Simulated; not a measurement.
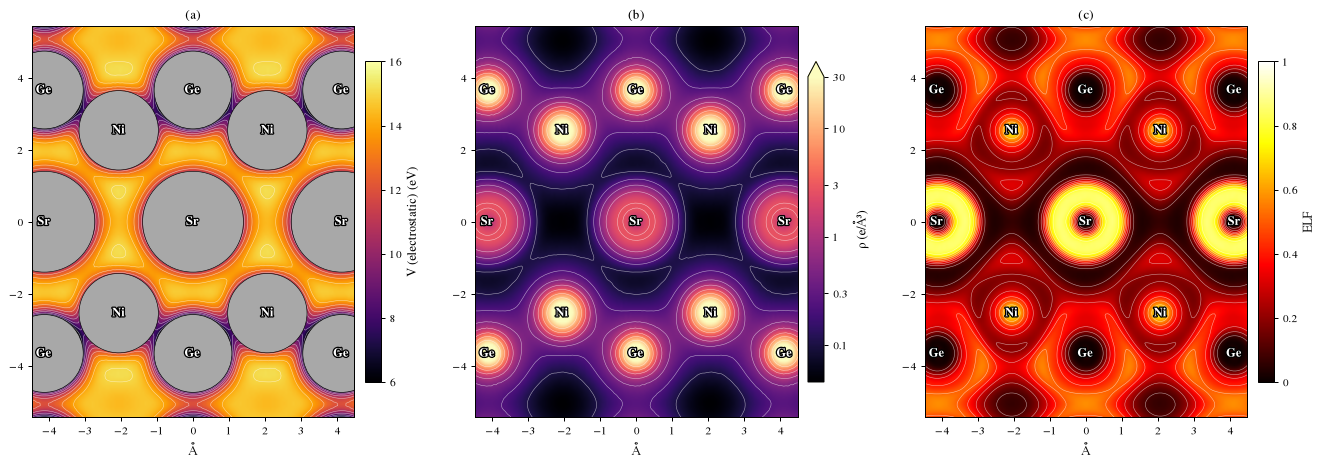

*SrNi$_{2}$Ge$_{2}$. (a) electrostatic potential energy of an electron; (b) valence pseudo-density; (c) electron localisation function on the (100) plane of the conventional cell. Grey discs cover the atomic cores in the potential map.*

Space group I4/mmm; a structure from a database of computed crystals, not necessarily the ambient phase; computed without spin polarisation.

All numbers below come from an electronic-structure code, DFT PBEsol, scalar-relativistic, plane waves, PAW.

```xyz
10
Lattice="4.1291 0.0000 0.0000 0.0000 4.1291 0.0000 0.0000 0.0000 10.1559" Properties=species:S:1:pos:R:3 pbc="T T T"
Sr    0.0000    0.0000    0.0000
Sr    2.0646    2.0646    5.0780
Ni    2.0646    0.0000    2.5390
Ni    0.0000    2.0646    7.6169
Ni    0.0000    2.0646    2.5390
Ni    2.0646    0.0000    7.6169
Ge    0.0000    0.0000    6.4971
Ge    2.0646    2.0646    1.4192
Ge    0.0000    0.0000    3.6588
Ge    2.0646    2.0646    8.7367
```

### What do the fields say about this system?

- Atoms in the plane: Sr, Ni and Ge.
- Ni–Ge (2.35 Å): ρ is about 0.46 e/Å³ halfway; the ELF is about 0.40 at the midpoint.
- Sr–Ni (3.27 Å): ρ is about 0.11 e/Å³ halfway; the ELF is about 0.10 at the midpoint (no shared electron pair shows on this line).
- Sr–Ge (3.66 Å): the density is about 0.08 e/Å³ at the midpoint; the ELF is about 0.10 at the midpoint; no localised pair shows between them.
- Between the atoms the lowest density in this plane is 0.05 e/Å³.
- The features right at Sr and Ni lie inside the PAW spheres, where the map follows smoothed inner orbitals and isn't to be read closely.
- Outside the cores the potential energy rises away from the atoms and is highest about 1.7 Å from the nearest atoms; its zero is arbitrary.

### Does the calculation give a band gap?

It is metallic or semimetallic at this level of theory: no gap opens.

The PBEsol single point behind this (5 atoms in its input) took 3 min of wall time on one thread of Arm Neoverse V1, with a peak memory of 1.3 GiB. Command: `dft run input.yaml --threads 1 --pin off --max-ram 2560MiB --backend cpu --events-out ev --progress --plain --runs-dir out`. The host was shared with other jobs. The program was a development build.
